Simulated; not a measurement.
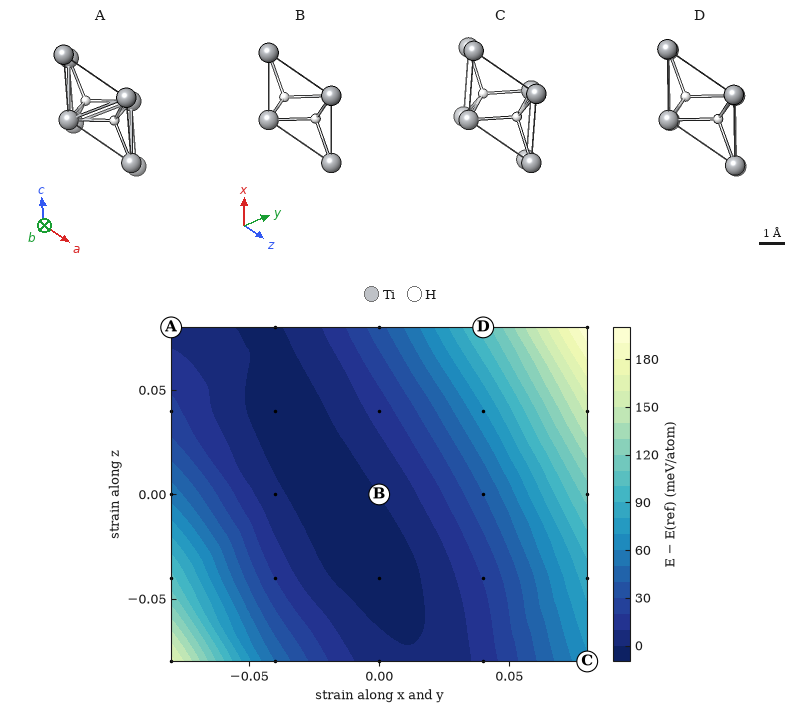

Energy scan for crystalline TiH$_{2}$ (I4/mmm), in which the cell is strained equally along x and y and separately along z, with the atoms kept at their fractional coordinates. x, y and z are the Cartesian axes of the input. The map is interpolated between the computed points (dots). The lettered frames are marked on it. The picture is a ball-and-stick view of the cell of the calculation, seen along the b axis.

Theory: DFT PBEsol, scalar-relativistic, plane waves, PAW. (plane-wave cutoff 420 eV; k-point mesh 20 × 20 × 20; occupations gaussian; smearing width 0.15 eV; no spin polarisation). Energies (free energies at the smearing named) are counted from the cell as listed in its source, which wasn't relaxed.

Question: What does the map show?

Answer: In pairs of (strain along x and y; strain along z): the lowest computed point lies at (0.000, −0.040) (−4.7 meV/atom), the highest at (0.080, 0.080) (197.7 meV/atom). The valley is tilted: raising the in-plane strain is made harder by raising the strain along z. Over the ranges scanned the energy rises more along the first axis, the in-plane strain. The pressure runs from −24.1 GPa at (0.080, 0.080) to 48.5 GPa at (−0.080, −0.080). The frames lie at A (−0.080, 0.080): 5.4 meV/atom, B (0.000, 0.000): 0.0 meV/atom, C (0.080, −0.080): 67.6 meV/atom, D (0.040, 0.080): 104.4 meV/atom.

The computed points:

Rows: strain along x and y; columns: strain along z; values in meV/atom.

```csv
,−0.080,−0.040,0.000,0.040,0.080
−0.080,164.0,102.7,55.6,22.8,5.4
−0.040,49.4,19.4,2.5,−4.2,−0.7
0.000,3.8,−4.7,0.0,14.3,36.0
0.040,13.7,20.4,39.6,68.5,104.4
0.080,67.6,85.0,113.9,152.2,197.7
```

Cost: 25 of the runs behind this (PBEsol single point; inputs of 3 atoms) took 7 to 14 s of wall time each (median 10 s), on one thread of Arm Neoverse V1. Launch command: `dft run input.yaml --threads 1 --pin off --max-ram 2560MiB --backend cpu --events-out ev --progress --plain --runs-dir out`. The hosts were shared, and the program was a development build.
